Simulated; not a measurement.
# Single-point calculation of InGaP2 (part 1 of 2)

InGaP2 (R3m, 64 atoms in the cell), computed with DFT PBE, scalar-relativistic, plane waves, PAW, no spin polarisation.

The structure derives from a Materials Project entry.

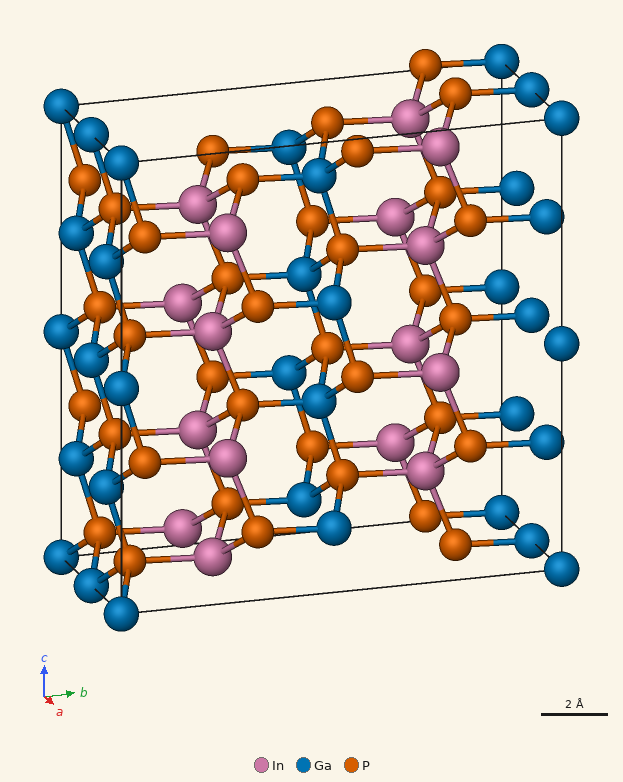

**Figure 1.** The input geometry (ball-and-stick view of the cell of the calculation, seen slightly off an axis). An atom can appear more than once, as a periodic image.

**Summary**

- outcome: converged
- space group (tolerance 0.01 Å): R3m (160)
- electrons treated: 576
- free energy: −174293.5751 eV
- Fermi energy: 6.926 eV
- gap on the k-point mesh: 0.55 eV
- largest force (length of the vector): 0.074 eV/Å
- hardware: 8 threads of Arm Neoverse N1, 24 GiB of memory available, shared host
- wall time: 25 s (CPU time 3.2 min)
- peak memory: 5.3 GiB

The program warns: the structure was made exactly symmetric.

**Input**
```yaml
crystal:
  lattice:
    - [8.109488, 1.0e-06, -1.0e-06]
    - [2.027372, 1.170504, -13.268686]
    - [0.0, 14.046044, -1.0e-06]
  atoms:
    - { symbol: In, position: [0.187593, 0.249628, 0.062531] }
    - { symbol: In, position: [0.687593, 0.249628, 0.062531] }
    - { symbol: In, position: [0.437593, 0.249628, 0.312531] }
    - { symbol: In, position: [0.562593, 0.749628, 0.187531] }
    - { symbol: In, position: [0.937593, 0.249629, 0.312531] }
    - { symbol: In, position: [0.062593, 0.749628, 0.187531] }
    - { symbol: In, position: [0.687593, 0.249628, 0.562531] }
    - { symbol: In, position: [0.812593, 0.749628, 0.437531] }
    - { symbol: In, position: [0.187593, 0.249629, 0.562531] }
    - { symbol: In, position: [0.312593, 0.749628, 0.437531] }
    - { symbol: In, position: [0.937593, 0.249628, 0.812531] }
    - { symbol: In, position: [0.062593, 0.749628, 0.687531] }
    - { symbol: In, position: [0.437593, 0.249629, 0.812531] }
    - { symbol: In, position: [0.562593, 0.749628, 0.687531] }
    - { symbol: In, position: [0.312593, 0.749628, 0.937531] }
    - { symbol: In, position: [0.812593, 0.749628, 0.937531] }
    - { symbol: Ga, position: [8.2e-05, 0.999672, 2.7e-05] }
    - { symbol: Ga, position: [0.500082, 0.999673, 2.7e-05] }
    - { symbol: Ga, position: [0.250082, 0.999672, 0.250027] }
    - { symbol: Ga, position: [0.375082, 0.499672, 0.125027] }
    - { symbol: Ga, position: [0.750082, 0.999673, 0.250027] }
    - { symbol: Ga, position: [0.875082, 0.499672, 0.125027] }
    - { symbol: Ga, position: [0.500082, 0.999672, 0.500027] }
    - { symbol: Ga, position: [0.625082, 0.499672, 0.375027] }
    - { symbol: Ga, position: [8.2e-05, 0.999673, 0.500027] }
    - { symbol: Ga, position: [0.125082, 0.499672, 0.375027] }
    - { symbol: Ga, position: [0.750082, 0.999672, 0.750027] }
    - { symbol: Ga, position: [0.875082, 0.499672, 0.625027] }
    - { symbol: Ga, position: [0.250082, 0.999673, 0.750027] }
    - { symbol: Ga, position: [0.375082, 0.499673, 0.625027] }
    - { symbol: Ga, position: [0.125082, 0.499672, 0.875027] }
    - { symbol: Ga, position: [0.625082, 0.499672, 0.875027] }
    - { symbol: P, position: [0.044841, 0.820636, 0.014947] }
    - { symbol: P, position: [0.544841, 0.820637, 0.014947] }
    - { symbol: P, position: [0.294841, 0.820636, 0.264947] }
    - { symbol: P, position: [0.419841, 0.320636, 0.139947] }
    - { symbol: P, position: [0.794841, 0.820637, 0.264947] }
    - { symbol: P, position: [0.919841, 0.320636, 0.139947] }
    - { symbol: P, position: [0.544841, 0.820636, 0.514947] }
    - { symbol: P, position: [0.669841, 0.320636, 0.389947] }
    - { symbol: P, position: [0.044841, 0.820637, 0.514947] }
    - { symbol: P, position: [0.169841, 0.320636, 0.389947] }
    - { symbol: P, position: [0.794841, 0.820636, 0.764947] }
    - { symbol: P, position: [0.919841, 0.320636, 0.639947] }
    - { symbol: P, position: [0.294841, 0.820637, 0.764947] }
    - { symbol: P, position: [0.419841, 0.320636, 0.639947] }
    - { symbol: P, position: [0.169841, 0.320636, 0.889947] }
    - { symbol: P, position: [0.669841, 0.320636, 0.889947] }
    - { symbol: P, position: [0.236235, 0.055061, 0.078745] }
    - { symbol: P, position: [0.736235, 0.055061, 0.078745] }
    - { symbol: P, position: [0.486235, 0.055061, 0.328745] }
    - { symbol: P, position: [0.611235, 0.555061, 0.203745] }
    - { symbol: P, position: [0.986235, 0.055061, 0.328745] }
    - { symbol: P, position: [0.111235, 0.555061, 0.203745] }
    - { symbol: P, position: [0.736235, 0.055061, 0.578745] }
    - { symbol: P, position: [0.861235, 0.555061, 0.453745] }
    - { symbol: P, position: [0.236235, 0.055061, 0.578745] }
    - { symbol: P, position: [0.361235, 0.555061, 0.453745] }
    - { symbol: P, position: [0.986235, 0.055061, 0.828745] }
    - { symbol: P, position: [0.111235, 0.555061, 0.703745] }
    - { symbol: P, position: [0.486235, 0.055061, 0.828745] }
    - { symbol: P, position: [0.611235, 0.555061, 0.703745] }
    - { symbol: P, position: [0.361235, 0.555061, 0.953745] }
    - { symbol: P, position: [0.861235, 0.555061, 0.953745] }
basis:
  ecutwfc: 420
  fft_grid_basis: typed
kpoints:
  mp_grid: { grid: [2, 1, 1] }
hamiltonian:
  xc: pbe
  pseudopotentials: { kind: paw }
scf:
  occupations: { method: gaussian, width: 0.05 }
output:
  forces: true
  stress: false
  eigenvalues: true
  bader: false
  write_density: true
  volumetric_format: npy
```

Run as:
```bash
dft run input.yaml --threads 8 --pin off --max-ram 16384MiB --backend cpu --events-out ev --progress --plain --runs-dir out
```

**Output**
```
Warning: the atoms were moved onto the symmetric positions of the space group found under crystal.symmetry.tolerance 1.0e-5 (fractional; no operation is sought that the atoms, as they stand in a round, miss by more than twice it, and no atom is moved by as much as it), and the run uses the moved positions. Before a round's move an operation carried an atom to 1.35e-5 Å from where it should land, the largest such distance. Atom 4 (counting from 0) moved farthest, by 1.09e-5 Å; the longest move in fractions of the cell, of whichever atom, is 0.08 of the tolerance, in 1 round. To run the atoms as typed, lower crystal.symmetry.tolerance until the operations that they miss are no longer found, or set crystal.symmetry.detect: false (a key that needs symmetry detection or time reversal refuses this as the deck is read). The positions used, in the order of the run's atom list: position: [0.187593, 0.2496281875, 0.062531]; position: [0.687593, 0.2496281875, 0.062531]; position: [0.437593, 0.2496281875, 0.312531]; position: [0.562593, 0.7496281874999999, 0.187531]; position: [0.937593, 0.2496281875, 0.312531]; position: [0.062593, 0.7496281874999999, 0.187531]; position: [0.687593, 0.2496281875, 0.562531]; position: [0.812593, 0.7496281874999999, 0.437531]; position: [0.187593, 0.2496281875, 0.562531]; position: [0.312593, 0.7496281874999999, 0.437531]; position: [0.937593, 0.2496281875, 0.812531]; position: [0.062593, 0.7496281874999999, 0.687531]; position: [0.437593, 0.2496281875, 0.812531]; position: [0.562593, 0.7496281874999999, 0.687531]; position: [0.312593, 0.7496281874999999, 0.937531]; position: [0.812593, 0.7496281874999999, 0.937531]; position: [8.2e-5, 0.9996723125, 2.7e-5]; position: [0.500082, 0.9996723125, 2.7e-5]; position: [0.250082, 0.9996723125, 0.250027]; position: [0.375082, 0.4996723125, 0.125027]; position: [0.750082, 0.9996723125, 0.250027]; position: [0.875082, 0.4996723125, 0.125027]; position: [0.500082, 0.9996723125, 0.500027]; position: [0.625082, 0.4996723125, 0.375027]; position: [8.2e-5, 0.9996723125, 0.500027]; position: [0.125082, 0.4996723125, 0.375027]; position: [0.750082, 0.9996723125, 0.750027]; position: [0.875082, 0.4996723125, 0.625027]; position: [0.250082, 0.9996723125, 0.750027]; position: [0.375082, 0.4996723125, 0.625027]; position: [0.125082, 0.4996723125, 0.875027]; position: [0.625082, 0.4996723125, 0.875027]; position: [0.044841, 0.82063625, 0.014947]; position: [0.544841, 0.82063625, 0.014947]; position: [0.294841, 0.82063625, 0.264947]; position: [0.419841, 0.32063625, 0.139947]; position: [0.794841, 0.82063625, 0.264947]; position: [0.919841, 0.32063625, 0.139947]; position: [0.544841, 0.82063625, 0.514947]; position: [0.669841, 0.32063625, 0.389947]; position: [0.044841, 0.82063625, 0.514947]; position: [0.169841, 0.32063625, 0.389947]; position: [0.794841, 0.82063625, 0.764947]; position: [0.919841, 0.32063625, 0.639947]; position: [0.294841, 0.82063625, 0.764947]; position: [0.419841, 0.32063625, 0.639947]; position: [0.169841, 0.32063625, 0.889947]; position: [0.669841, 0.32063625, 0.889947]; position: [0.236235, 0.055061, 0.078745]; position: [0.736235, 0.055061, 0.078745]; position: [0.486235, 0.055061, 0.328745]; position: [0.611235, 0.555061, 0.203745]; position: [0.986235, 0.055061, 0.328745]; position: [0.111235, 0.555061, 0.203745]; position: [0.736235, 0.055061, 0.578745]; position: [0.861235, 0.555061, 0.453745]; position: [0.236235, 0.055061, 0.578745]; position: [0.361235, 0.555061, 0.453745]; position: [0.986235, 0.055061, 0.828745]; position: [0.111235, 0.555061, 0.703745]; position: [0.486235, 0.055061, 0.828745]; position: [0.611235, 0.555061, 0.703745]; position: [0.361235, 0.555061, 0.953745]; position: [0.861235, 0.555061, 0.953745];
Engine: dft, aarch64-unknown-linux-gnu
Pseudopotentials: kind: paw
Pseudopotential: In, paw, valence charge 13, recommended cutoff 420 eV (normal), In.paw
Pseudopotential: Ga, paw, valence charge 13, recommended cutoff 420 eV (normal), Ga.paw
Pseudopotential: P, paw, valence charge 5, recommended cutoff 420 eV (normal), P.paw
Functional definition: PBE
  parameter kappa = 0.804
  parameter beta = 0.06672455060314922
  exchange = pbe_x(kappa = kappa, mu = beta*pi^2/3)
  correlation = pbe_c(beta = beta)
Crystal: 64 atoms, lattice volume = 1511.386 Å³
Basis set: ecut = 420 eV, 29543 PW (Γ), exchange–correlation on 120×192×192 points (8 copies of the dense FFT grid, shifted against one another)
Bands: 352, of which v1, the nominal top of the filled ones, is band 288 counted from 1 (287 counted from 0)
Symmetry: 16 space group operations
Space group: R3m (ITA 160), of the structure as read, at distance tolerance 1.1e-4 Å
k-points: 2
Non-local potential: In, projectors of the file, l = 0: 2, l = 1: 2, l = 2: 2, l = 3: 2
Non-local potential: Ga, projectors of the file, l = 0: 2, l = 1: 2, l = 2: 3, l = 3: 1
Non-local potential: P, projectors of the file, l = 0: 2, l = 1: 2, l = 2: 2
PAW form: soft (Blöchl's): semilocal exchange-correlation on the pseudo side does not see the compensation charge
PAW one-centre angular grid: In, 590 points (default); XC on 64 Gauss nodes
PAW one-centre angular grid: Ga, 590 points (default); XC on 64 Gauss nodes
PAW one-centre angular grid: P, 110 points (default); XC on 64 Gauss nodes
Initial density: superposition of atomic densities (neutral atoms: chi_scale 0, normalization atom), corrected by the library's trained network
Initial wavefunctions: pseudopotential atomic-orbital guess
Functional: x = pbe(κ = 0.804, μ = 0.2195149727645171), c = pbe(β = 0.06672455060314922)
SCF iter   1: F=—  HF=-174293.620213 eV  |F-HF|=—  |Δ(HF+E_count)|=         —  Δρ=1.49e-3  dr2=7.47e-2  ethr=1.77e-3  ⟨swp⟩=8.0  Hψ=3161  notcnv=0  defer=9
preconditioner: auto → Resta (q_TF=auto, 2.323 Å⁻¹)  ε∞=3.9  [insulator: Δε(μ)=0.580 eV  Ē_g=13.429 eV  σ=0.050 eV  W_gap=1.00  n_scr=304 (ndim 8)  ℏωp=22.9 eV  f_vac=0.021  D(μ)=0.00/eV (n_scr^D=0)  ε∞_Penn≈3.9]
SCF iter   2: F=—  HF=-174293.575519 eV  |F-HF|=—  |Δ(HF+E_count)|=   4.47e-2  Δρ=7.29e-4  dr2=1.52e-2  ethr=1.30e-5  ⟨swp⟩=3.0  Hψ=1479  notcnv=0  defer=48
SCF iter   3: F=—  HF=-174293.574790 eV  |F-HF|=—  |Δ(HF+E_count)|=   7.29e-4  Δρ=4.11e-4  dr2=2.80e-3  ethr=2.63e-6  ⟨swp⟩=2.0  Hψ=1167  notcnv=0  defer=14
automatic band count: iteration 3 solves 333 bands in place of 352: the levels show a gap, and the empty bands left out lie too high to hold charge; the band table lists the bands solved (type scf.n_extra_bands for more)
SCF iter   4: F=—  HF=-174293.574459 eV  |F-HF|=—  |Δ(HF+E_count)|=   3.30e-4  Δρ=1.48e-4  dr2=5.56e-4  ethr=4.87e-7  ⟨swp⟩=2.0  Hψ=1165  notcnv=0  defer=14
SCF iter   5: F=—  HF=-174293.574968 eV  |F-HF|=—  |Δ(HF+E_count)|=   5.09e-4  Δρ=5.05e-5  dr2=5.69e-5  ethr=9.64e-8  ⟨swp⟩=2.0  Hψ=847  notcnv=0  defer=14
SCF iter   6: F=—  HF=-174293.575046 eV  |F-HF|=—  |Δ(HF+E_count)|=   7.84e-5  Δρ=1.43e-5  dr2=3.98e-6  ethr=9.87e-9  ⟨swp⟩=2.0  Hψ=1130  notcnv=0  defer=14
SCF iter   7: F=—  HF=-174293.575055 eV  |F-HF|=—  |Δ(HF+E_count)|=   8.23e-6  Δρ=3.05e-6  dr2=1.94e-7  ethr=6.91e-10  ⟨swp⟩=4.0  Hψ=1486  notcnv=0  defer=14
SCF iter   8: F=-174293.575055 eV  HF=-174293.575055 eV  |F-HF|=5.53e-10  |Δ(HF+E_count)|=   1.93e-7  Δρ=9.14e-7  dr2=1.80e-8  ethr=1.74e-11  ⟨swp⟩=12.0  Hψ=2810  notcnv=0
SCF 1 converged in 8 iterations: F = -174293.575055 eV  dr2 = 1.80e-8
  greatest PAW one-centre occupation: 0.994 electrons in one spin orbital (limit 2), on the Ga atom at site 31 (counted from 0), in its partial waves of l = 2
SCF converged after 8 iterations
Free energy (F): -174293.575055 eV
Harris-Foulkes:  -174293.575055 eV  (|F-HF|=5.53e-10)
Internal energy: -174293.575055 eV  (E = F + TS)
E sigma→0 (E₀):  -174293.575055 eV
Fermi energy:    6.925902 eV
```
